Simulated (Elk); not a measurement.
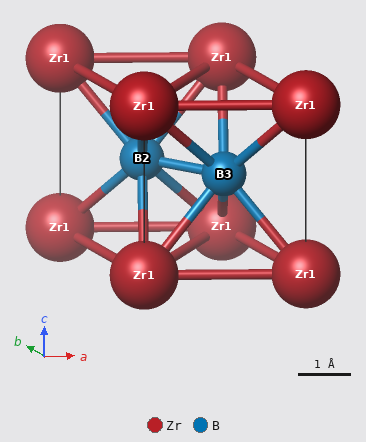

The structure as given in the input (ball-and-stick view of the cell of the calculation, seen at an oblique angle; atoms are numbered from 1 in the order of the input).

## Density-of-states calculation of ZrB2

The run: density-of-states calculation of ZrB2 (P6/mmm, 3 atoms in the cell). Method and program: DFT, LDA (Perdew-Wang), all-electron APW+lo, core hole, Dirac cores, scalar-relativistic bands, no spin polarisation (Elk 11.2.3 (patched build)).

The structure derives from an entry of the Crystallography Open Database. It belongs to a series of runs on one base structure; here: hole of 0.5 electron in 1s of atom 2 (B).

## The input (elk.in)
```
tasks
  0
  10

xctype
  3

rgkmax
  7.0

gmaxvr
  12.0

lmaxapw
  8

lmaxo
  6

lmaxi
  3

nrmtscf
  1.5

nempty
  10

epspot
  1e-06

epsengy
  1e-05

maxscl
  120

lradstp
  4

swidth
  0.003

sppath
  './'

avec
  5.99043181506 0.00000000000 0.00000000000
  -2.99521590753 5.18786613149 0.00000000000
  0.00000000000 0.00000000000 6.67640239830

atoms
  3
  'Zr.in'
  1
  0.000000000000 0.000000000000 0.000000000000   0.000 0.000 0.000
  'B_h1.in'
  1
  0.333333333000 0.666666667000 0.500000000000   0.000 0.000 0.000
  'B.in'
  1
  0.666666667000 0.333333333000 0.500000000000   0.000 0.000 0.000

ngridk
  9 9 7

wplot
  150 100 1
  -0.45 0.75
```

## Species file Zr.in
```
 'Zr'                                       : spsymb
 'zirconium'                                : spname
  -40.0000                                  : spzn
   166291.1793                              : spmass
  0.316228E-06    2.3700    45.9575    600    : rminsp, rmt, rmaxsp, nrmt
  14                                        : nstsp
   1   0   1   2.00000  T                   : nsp, lsp, ksp, occsp, spcore
   2   0   1   2.00000  T
   2   1   1   2.00000  T
   2   1   2   4.00000  T
   3   0   1   2.00000  T
   3   1   1   2.00000  T
   3   1   2   4.00000  T
   3   2   2   4.00000  T
   3   2   3   6.00000  T
   4   0   1   2.00000  F
   4   1   1   2.00000  F
   4   1   2   4.00000  F
   4   2   2   2.00000  F
   5   0   1   2.00000  F
   1                                        : apword
    0.1500   0  F                           : apwe0, apwdm, apwve
   0                                        : nlx
   5                                        : nlorb
   0   2                                    : lorbl, lorbord
    0.1500   0  F                           : lorbe0, lorbdm, lorbve
    0.1500   1  F
   1   2                                    : lorbl, lorbord
    0.1500   0  F                           : lorbe0, lorbdm, lorbve
    0.1500   1  F
   2   2                                    : lorbl, lorbord
    0.1500   0  F                           : lorbe0, lorbdm, lorbve
    0.1500   1  F
   0   2                                    : lorbl, lorbord
    0.1500   0  F                           : lorbe0, lorbdm, lorbve
   -2.0002   0  T
   1   2                                    : lorbl, lorbord
    0.1500   0  F                           : lorbe0, lorbdm, lorbve
   -1.1708   0  T
```

## Species file B.in
```
 'B'                                        : spsymb
 'boron'                                    : spname
  -5.00000                                  : spzn
   19707.24742                              : spmass
  0.894427E-06    1.6400    45.4840    300    : rminsp, rmt, rmaxsp, nrmt
   3                                        : nstsp
   1   0   1   2.00000  T                   : nsp, lsp, ksp, occsp, spcore
   2   0   1   2.00000  F
   2   1   1   1.00000  F
   1                                        : apword
    0.1500   0  F                           : apwe0, apwdm, apwve
   0                                        : nlx
   2                                        : nlorb
   0   2                                    : lorbl, lorbord
    0.1500   0  F                           : lorbe0, lorbdm, lorbve
    0.1500   1  F
   1   2                                    : lorbl, lorbord
    0.1500   0  F                           : lorbe0, lorbdm, lorbve
    0.1500   1  F
```

Command:
```bash
OMP_NUM_THREADS=1 elk
```

## Standard output
```
┌─────────────────────────────────┐
│ Elk code version 11.2.3 started │
└─────────────────────────────────┘

┌──────────────────┐
│ Current task : 0 │
└──────────────────┘

Warning(gndstate): core states of species 3 leak from the muffin-tin :   0.2240312242E-03

┌───────────────────┐
│ Current task : 10 │
└───────────────────┘

Info(writedos):
 Total density of states written to TDOS.OUT

 Partial density of states written to PDOS_Sss_Aaaaa.OUT
 for all species and atoms

 Spin-quantisation axis :    0.000000000       0.000000000       1.000000000

 Eigenvalues of a random matrix symmetrised with the site
 symmetries in the Yₗₘ basis written to ELMIREP.OUT for all
 species and atoms. Degenerate eigenvalues correspond to
 irreducible representations of each site symmetry group

 Interstitial density of states written to IDOS.OUT

 Fermi energy is at zero in plots

 DOS units are states/Hartree/unit cell

┌──────────────────┐
│ Elk code stopped │
└──────────────────┘
```

## INFO.OUT (set-up, first and last loops)
```
┌─────────────────────────┐
│ Elk code version 11.2.3 │
└─────────────────────────┘

All units are atomic (Hartree, Bohr, etc.)

┌─────────────────────────────────────────────────┐
│ Ground-state run starting from atomic densities │
└─────────────────────────────────────────────────┘

Lattice vectors :
   5.990431815       0.000000000       0.000000000
  -2.995215908       5.187866131       0.000000000
   0.000000000       0.000000000       6.676402398

Reciprocal lattice vectors :
   1.048870182      0.6055654818      -0.000000000
   0.000000000       1.211130964       0.000000000
   0.000000000      -0.000000000      0.9411034465

Unit cell volume      :    207.4862849
Brillouin zone volume :    1.195501734

Muffin-tin inner radius fraction :   0.1000000000E-01

Nuclei treated as point charges

Species : 1 (Zr)
 parameters loaded from : Zr.in
 name : zirconium
 nuclear charge    :   -40.00000000
 electronic charge :    40.00000000
 atomic mass :    166291.1793
 muffin-tin radius :    2.370000000
 number of radial points in muffin-tin :    897
 inner part over the whole radius :   0.9671069190E-02
 number on inner part of muffin-tin    :    641
 approximate nuclear radius :   0.8202877663E-04
 number of mesh points to nuclear radius :    330
 atomic positions (lattice), magnetic fields (Cartesian) :
  1 :   0.00000000  0.00000000  0.00000000    0.00000000  0.00000000  0.00000000

Species : 2 (B_h1)
 parameters loaded from : B_h1.in
 name : boron
 nuclear charge    :   -5.000000000
 electronic charge :    5.000000000
 atomic mass :    19707.24742
 muffin-tin radius :    1.640000000
 number of radial points in muffin-tin :    449
 inner part over the whole radius :   0.9720543778E-02
 number on inner part of muffin-tin    :    309
 approximate nuclear radius :   0.4534157419E-04
 number of mesh points to nuclear radius :    132
 atomic positions (lattice), magnetic fields (Cartesian) :
  1 :   0.33333333  0.66666667  0.50000000    0.00000000  0.00000000  0.00000000

Species : 3 (B)
 parameters loaded from : B.in
 name : boron
 nuclear charge    :   -5.000000000
 electronic charge :    5.000000000
 atomic mass :    19707.24742
 muffin-tin radius :    1.640000000
 number of radial points in muffin-tin :    449
 inner part over the whole radius :   0.9720543778E-02
 number on inner part of muffin-tin    :    309
 approximate nuclear radius :   0.4534157419E-04
 number of mesh points to nuclear radius :    132
 atomic positions (lattice), magnetic fields (Cartesian) :
  1 :   0.66666667  0.33333333  0.50000000    0.00000000  0.00000000  0.00000000

Total number of atoms per unit cell :    3
Total muffin-tin volume :    92.71443525
 ratio of muffin-tin to unit cell volume :   0.4468460905

Spin treatment :
 spin-unpolarised

Number of Bravais lattice symmetries :   24
Number of crystal symmetries         :   12
Crystal has no inversion symmetry
Complex Hermitian eigensolver will be used

k-point grid :      9     9     7
k-point offset :    0.000000000       0.000000000       0.000000000
k-point set is reduced with full crystal symmetry group
Total number of k-points :       76

Muffin-tin radius times maximum |G+k| :    7.000000000
 using average radius
Maximum |G+k| for APW functions       :    3.716814159
Maximum (1/2)|G+k|²                   :    6.907353747
Maximum |G| for potential and density :    12.00000000
Constant for pseudocharge density :    7
 order of it for each species :   14  14  14
 order of it for pair densities of each species (exact exchange by exxq0 0: 14) :   14   6   6
Radial integration step length :    4

G-vector grid sizes :     24    24    27
Number of G-vectors :     6085

Maximum angular momentum used for
 APW functions            :    8
 outer part of muffin-tin :    6
 inner part of muffin-tin :    3

Total nuclear charge    :   -50.00000000
Total core charge       :    31.50000000
Total valence charge    :    18.50000000
Total excess charge     :    0.000000000
Total electronic charge :    50.00000000

Effective Wigner radius, rₛ :   0.9968816313

Number of empty states         :     30
Total number of valence states :     40
Total number of core states    :     32

Third-order local-orbitals added for an l without core states : T
Total number of local-orbitals :     27

Exchange-correlation functional :      3     0     0
 Perdew-Wang/Ceperley-Alder, Phys. Rev. B 45, 13244 (1992)
 gradient requirement :    0
 local density approximation (LDA)

Smearing type :    3
 Fermi-Dirac
Smearing width :   0.3000000000E-02
Effective electronic temperature (K) :    947.3250744

Mixing type :    3
 Broyden mixing, J. Phys. A: Math. Gen. 17, L317 (1984)

Kohn-Sham potential initialised from atomic data

┌──────────────────────────────┐
│ Self-consistent loop started │
└──────────────────────────────┘

┌─────────────────┐
│ Loop number : 1 │
└─────────────────┘

Energies :
 Fermi                       :     0.35837466472684
 sum of occupied eigenvalues :     -2147.0157136786
 electron kinetic            :      3756.0376171435
 core electron kinetic       :      3682.1079085693
 Coulomb                     :     -7280.5412796987
 Coulomb potential           :     -5750.5331652825
 nuclear-nuclear             :     -446.65227272129
 electron-nuclear            :     -7925.8903863274
 Hartree                     :      1092.0013793499
 Madelung                    :     -4405.2746970575
 xc potential                :     -152.52016553957
 exchange                    :     -113.22086706539
 correlation                 :     -4.3215375144858
 electron entropic           :    -0.54208681926724E-03
 total energy                :     -3642.0466092220

Charges :
 core                        :    31.50000000
 valence                     :    18.50000000
 interstitial                :    5.172793165
 muffin-tins (core leakage)
  species : 1 (Zr)
   atom 1                    :    37.15561358     (  0.1469788278E-04)
  species : 2 (B_h1)
   atom 1                    :    3.891579868     (  0.9997414701E-04)
  species : 3 (B)
   atom 1                    :    3.780013384     (  0.2286310214E-03)
 total in muffin-tins        :    44.82720684
 total calculated charge     :    49.99946881
 total charge                :    50.00000000
 error                       :   0.5311948786E-03

┌─────────────────┐
│ Loop number : 2 │
└─────────────────┘

Energies :
 Fermi                       :     0.35960570038765
 sum of occupied eigenvalues :     -2147.0368783483
 electron kinetic            :      3755.9989724203
 core electron kinetic       :      3682.1315784321
 Coulomb                     :     -7280.6078442550
 Coulomb potential           :     -5750.4405627339
 nuclear-nuclear             :     -446.65227272129
 electron-nuclear            :     -7926.1182665013
 Hartree                     :      1092.1626949676
 Madelung                    :     -4405.3875628880
 xc potential                :     -152.59528803471
 exchange                    :     -113.22330797218
 correlation                 :     -4.3215596015130
 electron entropic           :    -0.54167937878636E-03
 total energy                :     -3642.1542810877

Charges :
 core                        :    31.50000000
 valence                     :    18.50000000
 interstitial                :    5.174238161
 muffin-tins (core leakage)
  species : 1 (Zr)
   atom 1                    :    37.16587486     (  0.1467292166E-04)
  species : 2 (B_h1)
   atom 1                    :    3.883729952     (  0.1000238347E-03)
  species : 3 (B)
   atom 1                    :    3.776157024     (  0.2286641964E-03)
 total in muffin-tins        :    44.82576184
 total calculated charge     :    49.99947141
 total charge                :    50.00000000
 error                       :   0.5285856084E-03

RMS change in Kohn-Sham potential (target) :   0.1559816654     (  0.1000000000E-05)
Absolute change in total energy (target)   :   0.1076718658     (  0.1000000000E-04)

[... loops left out ...]

┌──────────────────┐
│ Loop number : 16 │
└──────────────────┘

Energies :
 Fermi                       :     0.48476273723104
 sum of occupied eigenvalues :     -2143.3772373389
 electron kinetic            :      3759.0625609458
 core electron kinetic       :      3682.4494474331
 Coulomb                     :     -7282.7604604985
 Coulomb potential           :     -5746.5928293043
 nuclear-nuclear             :     -446.65227272129
 electron-nuclear            :     -7934.3834402815
 Hartree                     :      1098.2752525043
 Madelung                    :     -4409.4640458464
 xc potential                :     -155.84696898044
 exchange                    :     -113.32069565478
 correlation                 :     -4.3230197940221
 electron entropic           :    -0.81659660460992E-03
 total energy                :     -3641.3424315981

Charges :
 core                        :    31.50000000
 valence                     :    18.50000000
 interstitial                :    5.198173776
 muffin-tins (core leakage)
  species : 1 (Zr)
   atom 1                    :    37.58053513     (  0.1388680224E-04)
  species : 2 (B_h1)
   atom 1                    :    3.605142576     (  0.9886115913E-04)
  species : 3 (B)
   atom 1                    :    3.616148519     (  0.2240312265E-03)
 total in muffin-tins        :    44.80182622
 total calculated charge     :    49.99954420
 total charge                :    50.00000000
 error                       :   0.4558004963E-03

RMS change in Kohn-Sham potential (target) :   0.1515934565E-07 (  0.1000000000E-05)
Absolute change in total energy (target)   :   0.5359686838E-05 (  0.1000000000E-04)

Convergence targets achieved

┌──────────────────┐
│ Loop number : 17 │
└──────────────────┘

Energies :
 Fermi                       :     0.48476274703729
 sum of occupied eigenvalues :     -2143.3772368487
 electron kinetic            :      3759.0625616040
 core electron kinetic       :      3682.4494478716
 Coulomb                     :     -7282.7604606240
 Coulomb potential           :     -5746.5928292890
 nuclear-nuclear             :     -446.65227272129
 electron-nuclear            :     -7934.3834405606
 Hartree                     :      1098.2752526579
 Madelung                    :     -4409.4640459795
 xc potential                :     -155.84696916369
 exchange                    :     -113.32069566772
 correlation                 :     -4.3230197945457
 electron entropic           :    -0.81659660009189E-03
 total energy                :     -3641.3424310788

Charges :
 core                        :    31.50000000
 valence                     :    18.50000000
 interstitial                :    5.198173736
 muffin-tins (core leakage)
  species : 1 (Zr)
   atom 1                    :    37.58053513     (  0.1388680416E-04)
  species : 2 (B_h1)
   atom 1                    :    3.605142592     (  0.9886115776E-04)
  species : 3 (B)
   atom 1                    :    3.616148538     (  0.2240312242E-03)
 total in muffin-tins        :    44.80182626
 total calculated charge     :    49.99954420
 total charge                :    50.00000000
 error                       :   0.4558005057E-03

┌──────────────────────────────┐
│ Self-consistent loop stopped │
└──────────────────────────────┘

Warning : core states of species 3 leak from the muffin-tin :   0.2240312242E-03

Wrote STATE.OUT
```

## File EVALCORE.OUT
```
Species :    1 (Zr), atom :    1
 n =  1, l =  0, k =  1 :   -653.1313787
 n =  2, l =  0, k =  1 :   -89.90884441
 n =  2, l =  1, k =  1 :   -82.30718728
 n =  2, l =  1, k =  2 :   -79.15749504
 n =  3, l =  0, k =  1 :   -14.13513311
 n =  3, l =  1, k =  1 :   -11.30395267
 n =  3, l =  1, k =  2 :   -10.80172410
 n =  3, l =  2, k =  2 :   -5.789951737
 n =  3, l =  2, k =  3 :   -5.698113503

Species :    2 (B_h1), atom :    1
 n =  1, l =  0, k =  1 :   -6.558825947

Species :    3 (B), atom :    1
 n =  1, l =  0, k =  1 :   -5.852031326
```

## File LINENGY.OUT
```
Species : 1 (Zr), atom : 1
 APW functions :
  l = 0, energy derivative = 0 :   0.1500000000
  l = 1, energy derivative = 0 :   0.1500000000
  l = 2, energy derivative = 0 :   0.1500000000
  l = 3, energy derivative = 0 :   0.1500000000
  l = 4, energy derivative = 0 :   0.1500000000
  l = 5, energy derivative = 0 :   0.1500000000
  l = 6, energy derivative = 0 :   0.1500000000
  l = 7, energy derivative = 0 :   0.1500000000
  l = 8, energy derivative = 0 :   0.1500000000
 local-orbital functions :
  l.o. = 1, l = 0, energy derivative = 0 :   0.1500000000
  l.o. = 1, l = 0, energy derivative = 1 :   0.1500000000
  l.o. = 2, l = 1, energy derivative = 0 :   0.1500000000
  l.o. = 2, l = 1, energy derivative = 1 :   0.1500000000
  l.o. = 3, l = 2, energy derivative = 0 :   0.1500000000
  l.o. = 3, l = 2, energy derivative = 1 :   0.1500000000
  l.o. = 4, l = 0, energy derivative = 0 :   0.1500000000
  l.o. = 4, l = 0, energy derivative = 0 :   -1.315402892
  l.o. = 5, l = 1, energy derivative = 0 :   0.1500000000
  l.o. = 5, l = 1, energy derivative = 0 :  -0.4917941758

Species : 2 (B_h1), atom : 1
 APW functions :
  l = 0, energy derivative = 0 :   0.1500000000
  l = 1, energy derivative = 0 :   0.1500000000
  l = 2, energy derivative = 0 :   0.1500000000
  l = 3, energy derivative = 0 :   0.1500000000
  l = 4, energy derivative = 0 :   0.1500000000
  l = 5, energy derivative = 0 :   0.1500000000
  l = 6, energy derivative = 0 :   0.1500000000
  l = 7, energy derivative = 0 :   0.1500000000
  l = 8, energy derivative = 0 :   0.1500000000
 local-orbital functions :
  l.o. = 1, l = 0, energy derivative = 0 :   0.1500000000
  l.o. = 1, l = 0, energy derivative = 1 :   0.1500000000
  l.o. = 2, l = 1, energy derivative = 0 :   0.1500000000
  l.o. = 2, l = 1, energy derivative = 1 :   0.1500000000
  l.o. = 3, l = 1, energy derivative = 0 :   0.1500000000
  l.o. = 3, l = 1, energy derivative = 1 :   0.1500000000
  l.o. = 3, l = 1, energy derivative = 2 :   0.1500000000

Species : 3 (B), atom : 1
 APW functions :
  l = 0, energy derivative = 0 :   0.1500000000
  l = 1, energy derivative = 0 :   0.1500000000
  l = 2, energy derivative = 0 :   0.1500000000
  l = 3, energy derivative = 0 :   0.1500000000
  l = 4, energy derivative = 0 :   0.1500000000
  l = 5, energy derivative = 0 :   0.1500000000
  l = 6, energy derivative = 0 :   0.1500000000
  l = 7, energy derivative = 0 :   0.1500000000
  l = 8, energy derivative = 0 :   0.1500000000
 local-orbital functions :
  l.o. = 1, l = 0, energy derivative = 0 :   0.1500000000
  l.o. = 1, l = 0, energy derivative = 1 :   0.1500000000
  l.o. = 2, l = 1, energy derivative = 0 :   0.1500000000
  l.o. = 2, l = 1, energy derivative = 1 :   0.1500000000
  l.o. = 3, l = 1, energy derivative = 0 :   0.1500000000
  l.o. = 3, l = 1, energy derivative = 1 :   0.1500000000
  l.o. = 3, l = 1, energy derivative = 2 :   0.1500000000
```

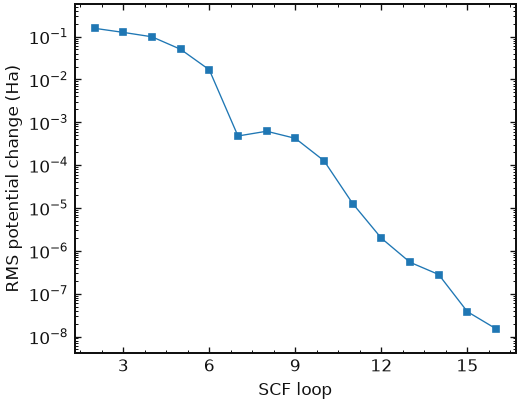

Convergence of the self-consistent field: RMS potential change against the SCF loop. The residual falls almost steadily, with no more than small rises.

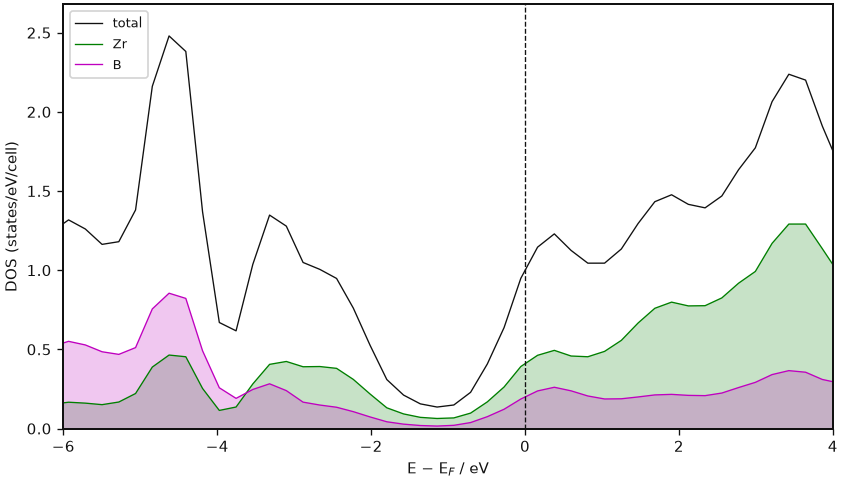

Density of states (resolved by atom and angular momentum inside the muffin-tin spheres), with energies from the Fermi level.

## Summary

| quantity | value |
| --- | --- |
| outcome | converged |
| space group (tolerance 0.01 Å) | P6/mmm (191) |
| total energy | −3641.342431 hartree |
| Fermi energy | 0.484763 hartree |
| hardware | 1 thread of Intel Xeon (Granite Rapids), 64 GiB of memory available, shared host |
| wall time | 30 s |
| peak memory | 0.07 GiB |

The program warns: core states of species 3 leak from the muffin-tin.
